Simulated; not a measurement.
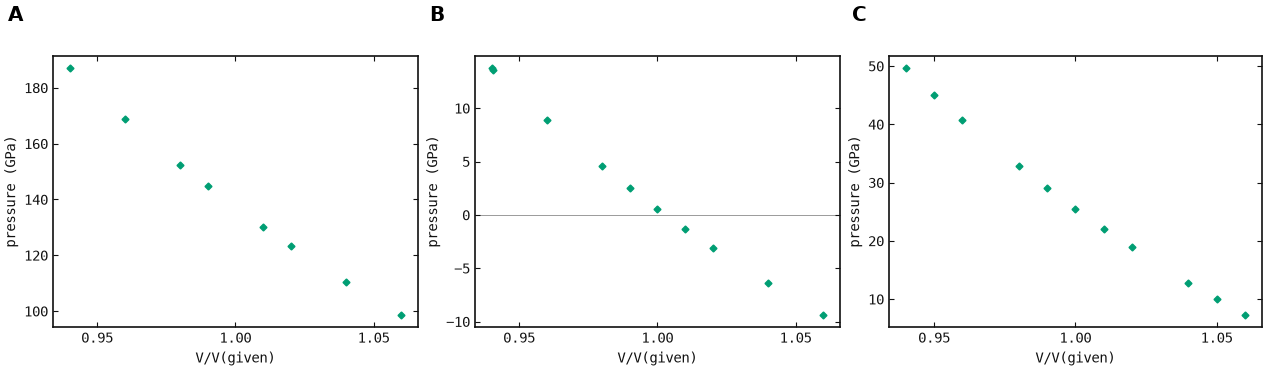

Each panel shows the pressure against V/V(given) for one of these solids: AlN, Fm-3m (No. 225), 7.7 Å³/atom; Ta, Fm-3m (No. 225), 18.8 Å³/atom; TaN, P6_3mc (No. 186), 9.9 Å³/atom.

How it was computed, with an electronic-structure code: periodic Kohn-Sham DFT of a crystal at fixed atoms, scaled to the stated factor times the given cell; pressure positive in compression, energy less spherical unpolarised free atoms. Level: PBE.

**Which panel belongs to which solid?**

A is TaN (pressure from 98.7 GPa to 186.9 GPa); B is Ta (pressure from −9.4 GPa to 13.7 GPa); C is AlN (pressure from 7.3 GPa to 49.6 GPa).

For AlN, limits of the calculation: the volumes run don't bracket the minimum of the energy, so any equilibrium value is extrapolated.

For Ta, limits of the calculation: no spin-orbit coupling on heavy atoms.

For TaN, limits of the calculation: cell far from its zero-pressure volume; field gradient without spin-orbit coupling on heavy atoms; no gap: field gradients move with the k mesh; no spin-orbit coupling on heavy atoms; the volumes run don't bracket the minimum of the energy, so any equilibrium value is extrapolated; the atomic fractions, and in a volume scan the shape, are frozen while scaling, which makes layered, chain and framework solids too stiff.

Run times: 29 timed runs behind this took 2 to 9.3 s of wall time each (median 3.8 s), on one thread of Intel Xeon 6975P-C (Granite Rapids). Launch command of the longest: `dft run input.yaml --threads 1 --pin off --max-ram 3072MiB --backend cpu --events-out ev --progress --plain --runs-dir out`. The hosts were shared, and the program was a development build.
